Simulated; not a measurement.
# AlGaAs2: 5 runs along one coordinate

System: AlGaAs2 (R3m, 4 atoms in the cell).
Method: DFT LDA, scalar-relativistic, plane waves, PAW, PAW set soft_1, no spin polarisation.

The 5 runs differ only in the geometry, by a strain of the cell at fixed fractional positions. Against run 3, the strain is εzz = η. The structure derives from a Materials Project entry.

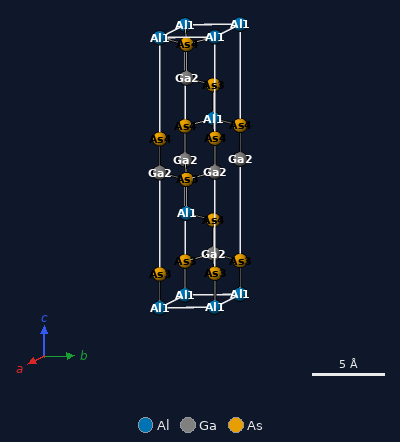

Figure 1. The structure of run 3 (ball-and-stick view of the cell 3 times as large as that of the calculation, set on its symmetry axes, seen slightly off an axis; atoms are numbered from 1 in the order of the input).

### Input of run 3
```yaml
crystal:
  lattice:
    - [1.9164, 1.1064340559, 6.4853043311]
    - [-1.9164, 1.1064340559, 6.4853043311]
    - [0.0, -2.2128681117, 6.4853043311]
  atoms:
    - { symbol: Al, position: [0.9997306969, 0.9997306969, 0.9997306969] }
    - { symbol: Ga, position: [0.5001813876, 0.5001813876, 0.5001813876] }
    - { symbol: As, position: [0.1250640447, 0.1250640447, 0.1250640447] }
    - { symbol: As, position: [0.6250248708, 0.6250248708, 0.6250248708] }
basis:
  ecutwfc: 420
kpoints:
  mp_grid: { grid: [9, 9, 9] }
hamiltonian:
  xc: lda
  pseudopotentials: { kind: paw, paw: { folder: soft_1 } }
scf:
  occupations: { method: gaussian, width: 0.05 }
output:
  forces: true
  stress: true
  eigenvalues: true
```

Command:
```bash
dft run input.yaml --threads 1 --pin off --max-ram 2048MiB --backend cpu --events-out ev --progress --plain --runs-dir out
```

Run 4 differs from it as follows:
```diff
-    - [1.9164, 1.1064340559, 6.4853043311]
-    - [-1.9164, 1.1064340559, 6.4853043311]
-    - [0.0, -2.2128681117, 6.4853043311]
+    - [1.9164, 1.1064340559, 6.6474333333]
+    - [-1.9164, 1.1064340559, 6.6474333333]
+    - [0.0, -2.2128681117, 6.6474333333]
```

### Results, with one run withheld

```csv
run,strain parameter η (%),"free energy per atom, from the lowest run given (meV)",pressure (GPa),gap on the mesh (eV)
1,−5.0001,49.84,12.08,1.06
2,−2.5001,14.80,8.99,1.10
3,0.0000,0.00,6.44,1.05
4,2.4999,?,?,?
5,5.0000,15.12,2.64,0.86
```

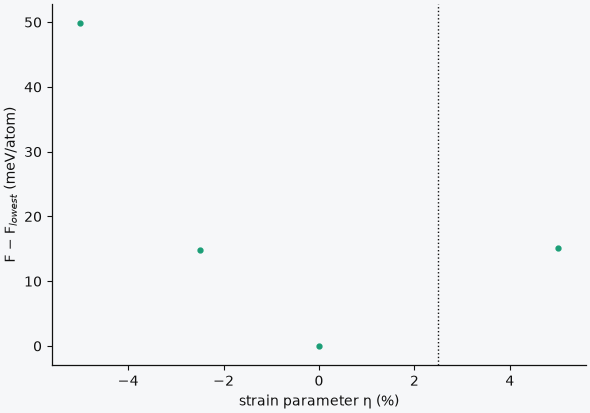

Figure 2. Free energy per atom of the runs given; the dotted line marks run 4.

Fit the runs given and predict run 4.

A quadratic polynomial in the coordinate, fitted to the 4 runs given, misses them by at most 1.16 meV per atom. With x = η + 0.6250, it reads F = 1.7795 − 5.074 x + 1.3283 x² (meV per atom). At run 4 it gives −1.11 meV per atom, and the run itself gives 1.25. The fit has its minimum at η = 1.2850 %. The gap on the mesh lies between 0.86 eV (run 5) and 1.10 eV (run 2); run 4 has 0.99 eV. These are gaps of this functional on this mesh, which can miss the band edges; they aren't the measured gap.

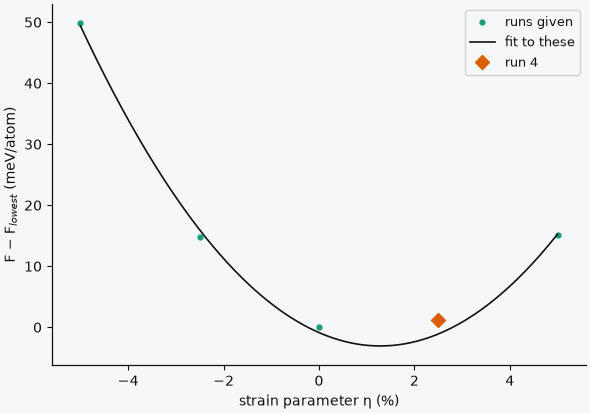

Figure 3. The fit and the withheld run.

### Output, shortened to warnings, some set-up lines, iterations and results (run 4)
```
Warning: [file] the record states the generating functional pbe (its physics header spells it `PBE`), which answers neither for hamiltonian.xc's functional nor for the lda family's — results may be inconsistent (PPs are generated against a specific XC)
Warning: [file] the record states the generating functional pbe (its physics header spells it `PBE`), which answers neither for hamiltonian.xc's functional nor for the lda family's — results may be inconsistent (PPs are generated against a specific XC)
Warning: [file] the record states the generating functional pbe (its physics header spells it `PBE`), which answers neither for hamiltonian.xc's functional nor for the lda family's — results may be inconsistent (PPs are generated against a specific XC)
Basis set: ecut = 420 eV, 1661 PW (Γ), FFT grids on a1−a3, a2−a3, a3
Symmetry: 6 space group operations
k-points: 85 of 729 (time reversal used)
Initial density: superposition of atomic densities (chi_scale 0.1, normalization cell, long waves kept (reshape's long-wave potential 0.04 eV rms))
[...]
SCF iter   1: F=—  HF=-13769.093950 eV  |F-HF|=—  |Δ(HF+E_count)|=         —  Δρ=4.40e-2  dr2=1.35e0  ethr=3.10e-3  ⟨swp⟩=6.3  Hψ=10761  notcnv=0
SCF iter   2: F=—  HF=-13768.773829 eV  |F-HF|=—  |Δ(HF+E_count)|=   3.20e-1  Δρ=2.38e-2  dr2=4.21e-1  ethr=2.94e-3  ⟨swp⟩=2.0  Hψ=3400  notcnv=0  defer=85
SCF iter   3: F=—  HF=-13768.637163 eV  |F-HF|=—  |Δ(HF+E_count)|=   1.37e-1  Δρ=3.50e-3  dr2=1.20e-2  ethr=9.16e-4  ⟨swp⟩=3.2  Hψ=4185  notcnv=0  defer=85
SCF iter   4: F=—  HF=-13768.627008 eV  |F-HF|=—  |Δ(HF+E_count)|=   1.02e-2  Δρ=1.98e-3  dr2=2.40e-3  ethr=2.62e-5  ⟨swp⟩=2.1  Hψ=4613  notcnv=0
SCF iter   5: F=—  HF=-13768.627668 eV  |F-HF|=—  |Δ(HF+E_count)|=   6.60e-4  Δρ=4.80e-4  dr2=2.68e-4  ethr=5.22e-6  ⟨swp⟩=3.0  Hψ=4875  notcnv=0
SCF iter   6: F=—  HF=-13768.627474 eV  |F-HF|=—  |Δ(HF+E_count)|=   1.94e-4  Δρ=2.08e-4  dr2=3.50e-5  ethr=5.82e-7  ⟨swp⟩=2.0  Hψ=4250  notcnv=0
SCF iter   7: F=—  HF=-13768.627480 eV  |F-HF|=—  |Δ(HF+E_count)|=   6.09e-6  Δρ=5.47e-5  dr2=1.95e-6  ethr=7.62e-8  ⟨swp⟩=2.0  Hψ=3400  notcnv=0
SCF iter   8: F=—  HF=-13768.627482 eV  |F-HF|=—  |Δ(HF+E_count)|=   1.67e-6  Δρ=1.41e-5  dr2=1.50e-7  ethr=4.24e-9  ⟨swp⟩=2.0  Hψ=3399  notcnv=0
SCF iter   9: F=-13768.627482 eV  HF=-13768.627482 eV  |F-HF|=4.43e-8  |Δ(HF+E_count)|=   5.78e-8  Δρ=3.60e-6  dr2=1.56e-8  ethr=2.17e-10  ⟨swp⟩=5.0  Hψ=9153  notcnv=0
SCF 1 converged in 9 iterations: F = -13768.627482 eV  dr2 = 1.56e-8
SCF converged after 9 iterations
Free energy (F): -13768.627482 eV
Harris-Foulkes:  -13768.627482 eV  (|F-HF|=4.43e-8)
Internal energy: -13768.627482 eV  (E = F + TS)
E sigma→0 (E₀):  -13768.627482 eV
Fermi energy:    8.178919 eV
--- Per-component energies (eV) ---
  E_band       = -581.578406
  E_kinetic    = 336.112948
  E_local      = -6300.376774  (includes V_loc(G=0)·N_el)
  E_nonlocal   = -859.412388
  E_hartree    = 3564.674134
  E_xc         = -243.329669
  E_vxc        = -237.004852  (∫ρ·V_xc dr)
  E_paw        = -6225.380639  (= ΣΔE_a)
  E_vpaw       = -650.243196  (= ΣTr[D̂ρ^β])
  E_aug_tail   = -0.000270  (compensation charges beyond the density's cutoff)
  E_ewald      = -4046.849481
  E_core_change = 5.934656  (= ΣΔE_core)
  E_smearing   = -0.000000  (= −TS)
  E_closure    = -0.000000  (closes the sum)
  Σ components = -13768.627482   (vs F -13768.627482, Δ=0.00e0)
--- Forces (eV/Å), atoms counted from 1 ---
  atom   1  Al     0.00000000     0.00000000     0.57378969
  atom   2  Ga    -0.00000000     0.00000000     0.52764751
  atom   3  As    -0.00000000    -0.00000000    -0.49498651
  atom   4  As     0.00000000    -0.00000000    -0.60644097
  max |Σ_I F_I| component: 9.72e-6 eV/Å
--- Stress (GPa, compression-positive) ---
        7.781296       0.000000       0.000000
        0.000000       7.781296      -0.000000
        0.000000      -0.000000      -2.509192
  P = ⅓ Tr σ = 4.3511 GPa (43.511 kbar)
```

The program warns: the PAW datasets were made with another functional.

Run times: 5 timed runs behind this (LDA single point; inputs of 4 atoms) needed 36 to 49 s of wall time each (median 40 s), on one thread of Arm Neoverse N1. The hosts were shared, so the times are rough. The program was a development build.
